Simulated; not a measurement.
System: a slab cut from VO₂ (slab content V₆O₁₄), space group P4_2/mnm (No. 136).

Structure:
```
CELL_PARAMETERS angstrom
4.58180 0.00000 0.07260
0.00000 2.83830 0.00000
-0.07220 0.00000 4.58430
ATOMIC_POSITIONS crystal
V 0.00000 0.00000 0.00000
V 0.50000 0.50000 0.50000
O 0.79980 0.50000 0.19980
O 0.20020 0.50000 0.80020
O 0.70020 0.00000 0.69980
O 0.29980 0.00000 0.30020
```

Input of one of the runs behind the figure:
```
crystal:
  lattice:
    - [2.8383342687, 0.0, 0.0]
    - [0.0, 6.4819180016, 0.0]
    - [0.0, 0.0, 25.3720648136]
  atoms:
    - { symbol: O, position: [0.0, 0.5000806419, 0.2956006953] }
    - { symbol: O, position: [0.0, 0.9996465576, 0.3211497637] }
    - { symbol: O, position: [0.5, 0.2997316637, 0.3722036961] }
    - { symbol: V, position: [0.0, 0.4997271994, 0.372250153], spin: 0.92 }
    - { symbol: V, position: [0.5, 0.9997271994, 0.372250153], spin: 0.92 }
    - { symbol: O, position: [0.5, 0.6997227352, 0.3722966099] }
    - { symbol: O, position: [0.0, 0.9998078413, 0.4233505423] }
    - { symbol: O, position: [0.0, 0.499373757, 0.4488996107] }
    - { symbol: O, position: [0.5, 0.7994588631, 0.4999535431] }
    - { symbol: V, position: [0.0, 0.9994543989, 0.5], spin: 0.92 }
    - { symbol: V, position: [0.5, 0.4994543989, 0.5], spin: 0.92 }
    - { symbol: O, position: [0.5, 0.1994499347, 0.5000464569] }
    - { symbol: O, position: [0.0, 0.4995350407, 0.5511003893] }
    - { symbol: O, position: [0.0, 0.9991009565, 0.5766494577] }
    - { symbol: O, position: [0.5, 0.2991860626, 0.6277033901] }
    - { symbol: V, position: [0.0, 0.4991815983, 0.627749847], spin: 0.92 }
    - { symbol: V, position: [0.5, 0.9991815983, 0.627749847], spin: 0.92 }
    - { symbol: O, position: [0.5, 0.6991771341, 0.6277963039] }
    - { symbol: O, position: [0.0, 0.9992622402, 0.6788502363] }
    - { symbol: O, position: [0.0, 0.4988281559, 0.7043993047] }
basis:
  ecutwfc: 420
kpoints:
  mp_grid: { grid: [12, 6, 1] }
hamiltonian:
  xc: pbe
scf:
  occupations: { method: gaussian, width: 0.1 }
output:
  forces: true
  eigenvalues: true
  populations: true
  write_density: true
  write_potential: true
  elf: true
  volumetric_format: npy
magnetization:
  spin_polarized: true
relax:
  adjacent_minimum: "off"
  f_tol: 0.02
  max_steps: 60
efield:
  axis: 3
  dipole_correction: true
  ramp_width: 0.04
checkpoint:
  read: start.run
  write: ck
  compress: false
  write_wavefunctions: false
  write_every: 100000
```

Launched with:
```bash
dft run input.yaml --threads 2 --pin off --max-ram 5120MiB --backend cpu --events-out ev --progress --plain --runs-dir out
```

How it was computed, with an electronic-structure code: spacing and rumpling of the atomic planes of a slab cut from the relaxed bulk cell along the Miller plane (conventional indices), bottom to top, after all atoms relax, plane waves with PAW datasets, Γ-centred k mesh. Level: PBE, collinear spin.

- space group in which the indices count: 10
- Miller index h: 1
- Miller index k: 0
- Miller index l: 1
- top plane: O
- bottom plane: O
- planes: 11
- surface cell: (1, 1)
- slab thickness as cut: 10.37 Å
- vacuum: 15 Å
- surface area: 18.4 Å²
- surface a: 2.838 Å
- surface b: 6.482 Å
- surface angle: 90 °
- slab atoms: 20
- wave cutoff: 420 eV
- k mesh: 12×6×1
- occupations: Gaussian
- smearing width: 0.1 eV
- boundary: dipole corrected

What does the calculation give for the spacing change of each pair of planes? The cases: 1–2; 2–3; 3–4; 4–5; 5–6; 6–7; 7–8; 8–9; 9–10; 10–11.

The least value, −0.295 Å, is that of 2–3 and 9–10, and the largest, 0.174 Å, that of 1–2 and 10–11.

```tsv
pair of planes	spacing change (Å)	spacing to next (Å)	content of the two planes
1–2	0.174	0.822	O and O
2–3	-0.295	1.002	O and V2O2
3–4	0.168	1.465	V2O2 and O
4–5	0.063	0.711	O and O
5–6	-0.083	1.213	O and V2O2
6–7	-0.083	1.213	V2O2 and O
7–8	0.063	0.711	O and O
8–9	0.168	1.465	O and V2O2
9–10	-0.295	1.002	V2O2 and O
10–11	0.174	0.822	O and O
```

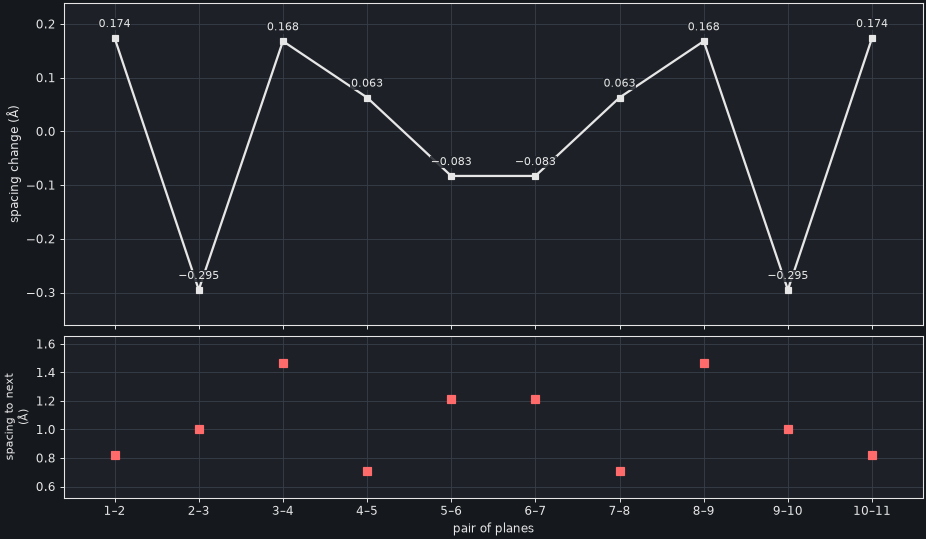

Caveats: another magnetic order may lie lower; the slab's middle relaxes too; xc potential rough in thin density.

Wall times: PBE cell relaxation (6 atoms), 2.4 min; PBE single point (2 runs, 6 to 20 atoms), 38 s to 4.2 min each; PBE relaxation (20 atoms), 28 min. They ran on 2 threads of various Arm Neoverse and Intel Xeon processors. This isn't a like-for-like benchmark. The hosts were shared with other jobs. The program was a development build.
